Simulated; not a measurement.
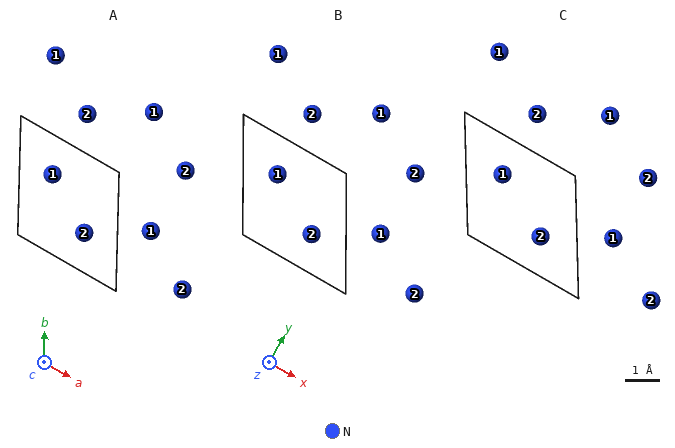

A scan of a crystal of N (P6_3/mmc) along one coordinate. x, y and z are the Cartesian axes of the input. Style: ball-and-stick. Shown: the cell of the calculation, repeated 2 × 2 × 1 with one cell outlined, along the c axis.

All numbers below come from DFT LDA, scalar-relativistic, plane waves, PAW. (plane-wave cutoff 420 eV; k-point mesh 12 × 12 × 6; occupations gaussian; smearing width 0.05 eV; collinear spin). Energies (free energies at the smearing named) are counted from the cell as listed in its source, which wasn't relaxed.

Question: Which coordinate changes from frame to frame?

Answer: The cell is strained along x alone, with the atoms kept at their fractional coordinates. In the frames the strain is −0.06 (A), −0.015 (B), 0.06 (C). Their energies are −3.30 meV/atom, −0.99 meV/atom, 4.38 meV/atom.

Limits of the set-up: without a dispersion correction the spacing of layers or molecules that only dispersion holds together is unreliable.

Cost: 10 of the runs behind this (LDA single point; inputs of 2 atoms) took 7.3 to 21 s of wall time each (median 17 s), on one thread of Arm Neoverse V1. The hosts were shared with other jobs. The program was a development build.
